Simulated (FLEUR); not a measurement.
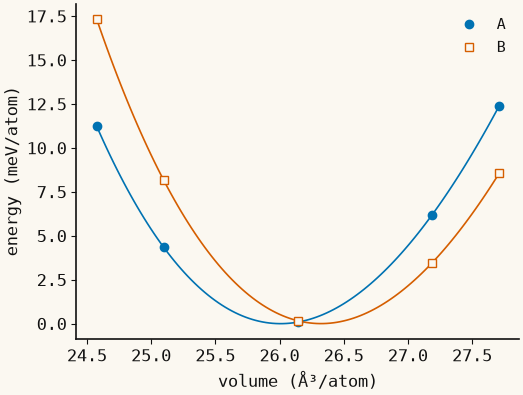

The figure shows the energy against volume, with one curve for each functional, for In (space group I4/mmm). The labels are replaced by letters. In alphabetical order the cases are: SCAN; r2SCAN.

Computed with FLEUR MaX-R8.1 (later development tree): all-electron LAPW DFT, no spin polarisation; energies at scaled volumes of the given cell, shape and fractions fixed, counted from the fit's minimum, third-order Birch-Murnaghan fit. All runs: no spin polarisation.

- k mesh: 11×11×11
- occupations: Fermi–Dirac
- smearing width: 0.05 eV
- potentials: all electron

**Which letter stands for which functional?**

A: SCAN; B: r2SCAN.

Limits of the calculation: the atomic fractions, and in a volume scan the shape, are frozen while scaling, which makes layered, chain and framework solids too stiff.
